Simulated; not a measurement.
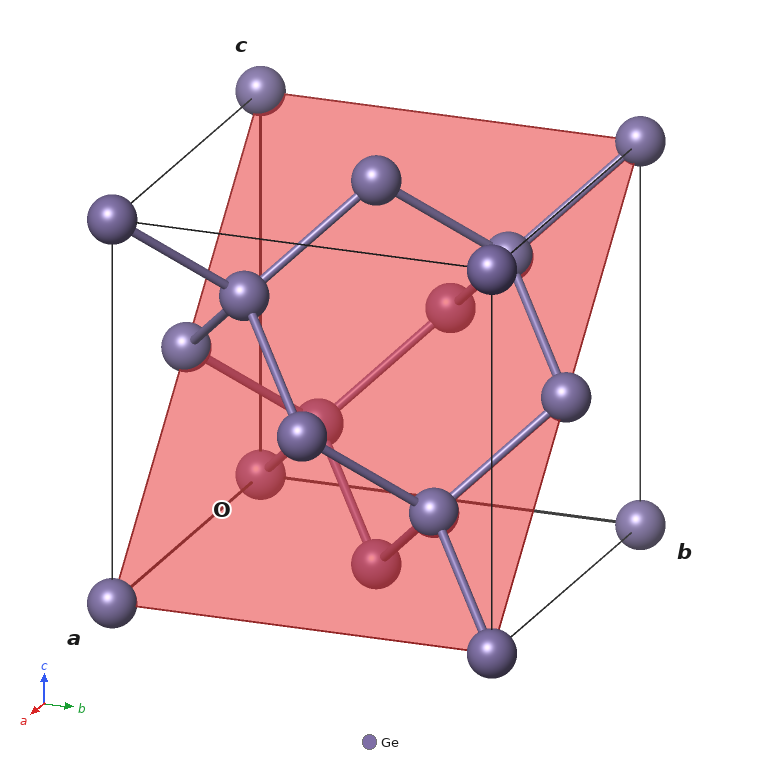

Every member of one family of equally spaced planes, hx + ky + lz = a whole number, that cuts the unit cell is shaded (one member passes through the origin O, touching the cell only at an edge or corner). Crystal: Ge, coordinates from a relaxation with the program, DFT PBE+D3(BJ), scalar-relativistic, plane waves, PAW. Geometry calculated from the standardised cell; symmetry tolerance 0.002 Å.

a = 5.699 Å, b = 5.699 Å, c = 5.699 Å, α = 90.00°, β = 90.00°, γ = 90.00°.

> What are the Miller indices?

(1 0 1); the opposite sign names the same planes. The member next to the origin meets the axes a at 1, b never, c at 1.

> What is the spacing?

d = 4.030 Å.

> Which atoms of the cell lie in these planes (within 0.03 Å)?

4 of the 8 Ge.

> The space group is Fd-3m (No. 227, origin choice 1). How many reflections hkl are equivalent to this one (itself included), and does it occur?

12 reflections are equivalent in the Laue class m-3m. The reflection is systematically absent, by the centring.

Time and hardware: a run of the PBE+D3(BJ) cell relaxation behind this (2 atoms in its input) took 4.9 s of wall time on 4 threads of Arm Neoverse V1, with a peak memory of 0.4 GiB. The host was shared with other jobs. The program was a development build.
